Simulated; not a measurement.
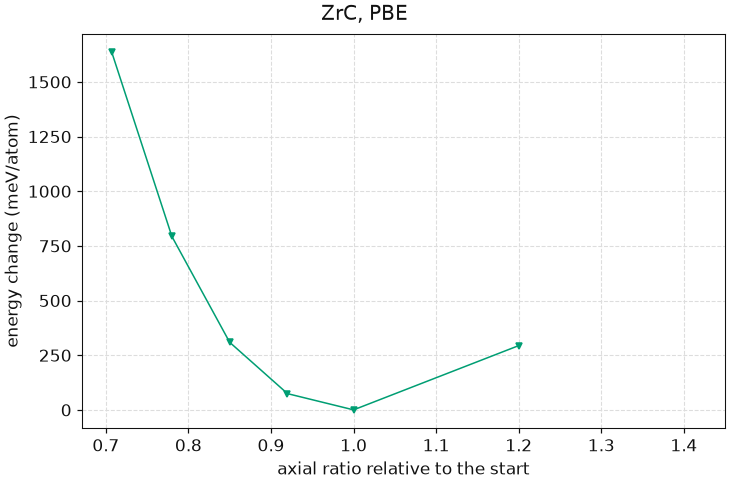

The plot gives the computed energy change against relative axial ratio for ZrC, space group Fm-3m (No. 225).

Starting cell:
```xyz
2
Lattice="0.0000 2.3502 2.3502 2.3502 0.0000 2.3502 2.3502 2.3502 0.0000" Properties=species:S:1:pos:R:3 pbc="T T T"
Zr    2.3502    2.3502    2.3502
C     0.0000    0.0000    0.0000
```

Calculation: deformation of a crystal at fixed volume, lengths along the axis scaled against those across it, fractional coordinates fixed, by plane-wave density functional theory with PAW datasets, free energies less that of the undisturbed cell; scalar-relativistic. Level: PBE, no spin polarisation.

| setting | value |
| --- | --- |
| wave cutoff | 420 eV |
| k mesh | 20×20×20 |
| occupations | Gaussian |
| smearing width | 0.15 eV |
| k shift | (0, 0, 0) (mesh steps) |
| start | as given |
| path | tetragonal |
| axis direction | (0, 0, 1) (Cartesian unit vector) |

The points at relative axial ratio 1.300 and 1.414 are left out of the plot. What values does the calculation give there?

```tsv
axial ratio relative to the start	energy change (meV/atom)
1.300	602
1.414	1045
```

Limits of the calculation: reference crystal is not relaxed.

Run times: 7 of the runs behind this (PBE single point; inputs of 2 atoms) took 3.7 to 13 s of wall time each (median 9.2 s), on one thread of Arm Neoverse V2. Launch command: `dft run input.yaml --threads 1 --pin off --max-ram 2560MiB --backend cpu --events-out ev --progress --plain --runs-dir out`. The hosts were shared with other jobs. The program was a development build.
